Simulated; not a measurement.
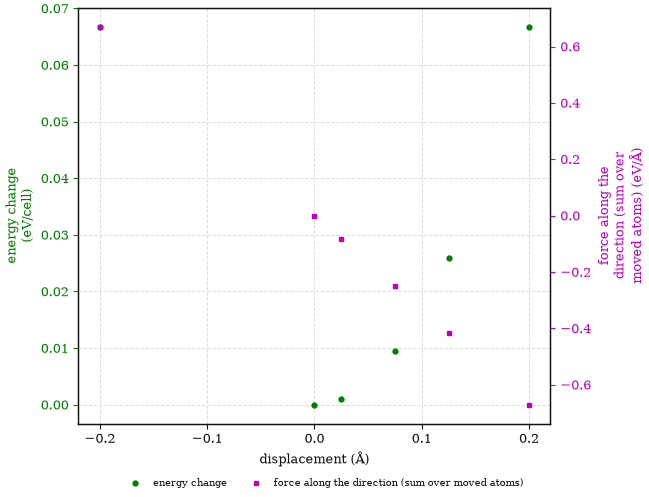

Plotted: energy change and force along the direction (sum over moved atoms) against displacement for ZnAu, space group Pm-3m (No. 221).

Structure:
```xyz
2
Lattice="3.1470 0.0000 0.0000 0.0000 3.1470 0.0000 0.0000 0.0000 3.1470" Properties=species:S:1:pos:R:3 pbc="T T T"
Zn    1.5735    1.5735    1.5735
Au    0.0000    0.0000    0.0000
```

Calculation: all atoms of one element of a crystal moved along a line, all else fixed, by plane-wave density functional theory with PAW datasets, free energies less that of the undisturbed cell; scalar-relativistic. Level: PBEsol, no spin polarisation.

| setting | value |
| --- | --- |
| wave cutoff | 420 eV |
| k mesh | 16×16×16 |
| occupations | Gaussian |
| smearing width | 0.15 eV |
| k shift | (0, 0, 0) (mesh steps) |
| start | as given |
| moved element | Zn |
| direction | (0, 0, 1) (Cartesian unit vector) |

The points at displacement −0.15, −0.05, 0.1 and 0.2 follow from computed ones by symmetry.

The points at displacement −0.150 Å, −0.100 Å, −0.050 Å, 0.050 Å, 0.100 Å, 0.150 Å and 0.175 Å are left out of the plot. What values does the calculation give there?

| displacement (Å) | energy change (eV/cell) | force along the direction (sum over moved atoms) (eV/Å) |
| --- | --- | --- |
| −0.150 | 0.0375 | 0.50 |
| −0.100 | 0.0167 | 0.33 |
| −0.050 | 0.0042 | 0.17 |
| 0.050 | 0.0042 | −0.17 |
| 0.100 | 0.0167 | −0.33 |
| 0.150 | 0.0375 | −0.50 |
| 0.175 | 0.0511 | −0.59 |

Limits of the calculation: reference crystal is not relaxed.

Cost: 9 of the runs behind this (PBEsol single point; inputs of 2 atoms) took 4.8 to 28 s of wall time each (median 19 s), on one thread of Arm Neoverse V2. Launch command: `dft run input.yaml --threads 1 --pin off --max-ram 2560MiB --backend cpu --events-out ev --progress --plain --runs-dir out`. The hosts were shared, and the program was a development build.
